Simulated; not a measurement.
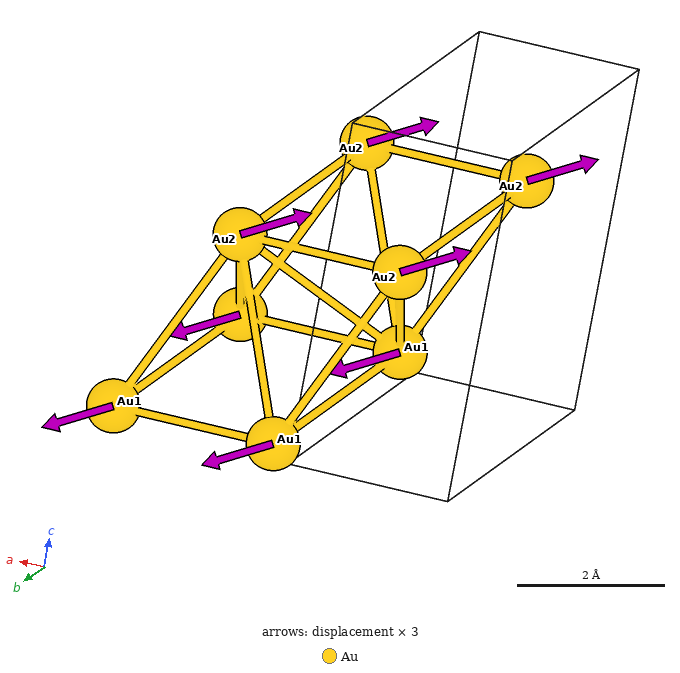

A relaxation of solid Au (set up in P-1). The starting structure is drawn; purple arrows show the displacements (the part carried along by the change of the cell is left out), 3 times their true length.

Style: ball-and-stick. Shown: the cell of the calculation, repeated 2 × 2 × 1 with one cell outlined, from a free direction.

The run lets cell and atoms move.

These are results of Kohn-Sham DFT of a periodic cell, PBEsol, built-in PAW, not measurements.

The input:
```yaml
crystal:
  lattice:
    - [2.8154890579, 0.0, 0.0]
    - [-0.0129553469, 2.8201795887, 0.0]
    - [-1.1378916452, -1.1854109603, 4.9240140333]
  atoms:
    - { symbol: Au, position: [0.672862, 0.665962, 0.274055] }
    - { symbol: Au, position: [0.327138, 0.334038, 0.725945] }
hamiltonian:
  xc: pbesol
  pseudopotentials: { kind: paw }
kpoints:
  mp_grid: { grid: [10, 10, 6] }
scf:
  occupations: { method: fermi_dirac, width: 0.05 }
output:
  forces: true
  stress: true
  eigenvalues: true
  write_density: true
  write_potential: true
  elf: true
  volumetric_format: npy
relax:
  f_tol: 0.01
  max_steps: 40
  cell: { stress_tol: 0.05, p_target: 2.0 }
```

Launched with:
```bash
dft run input.yaml --threads 2 --pin off --max-ram 5632MiB --backend cpu --events-out ev --progress --plain --runs-dir out
```

Describe the change and its energy.

Answer. Over 17 accepted moves (19 points after the start) the energy falls by 171 meV per atom. With the target pressure of 2 GPa, the enthalpy E + pV changes by −205 meV per atom. The largest force component goes from 0.12 to under 0.0001 eV/Å. Pressure: −7.98 GPa at the start and 2.01 GPa at the end. At 2 points the geometry stayed and the basis and grid were re-selected for the new cell (energy shift of 1.3 meV per atom at most each time). The largest moves relative to the cell, 0.34 Å, are those of Au1 and Au2. Au1 goes along [3 3 −1]. The drawn cell changes as follows: a 2.815 → 2.901 Å (+3.0 %), b 2.820 → 2.900 Å (+2.8 %), c 5.191 → 4.006 Å (−22.8 %), α 103.1° → 90.0°, β 102.7° → 90.0°, γ 90.3° → 90.0°; the volume changes by −13.8 %. Among the contacts that change: Au1–Au2 4.443 → 2.866 Å, Au1–Au2 (another image) 3.719 → 2.867 Å, Au1–Au2 (another image) 3.670 → 2.867 Å, Au1–Au2 (another image) 3.052 → 2.866 Å. Within 0.06 Å the space group is C2/m at the start and I4/mmm at the end; at a tighter tolerance it can be lower.

The PBEsol cell relaxation behind this (2 atoms in its input) needed 2.6 min of wall time on 2 threads of Arm Neoverse V1, with a peak memory of 0.55 GiB. The host was shared, and the program was a development build.
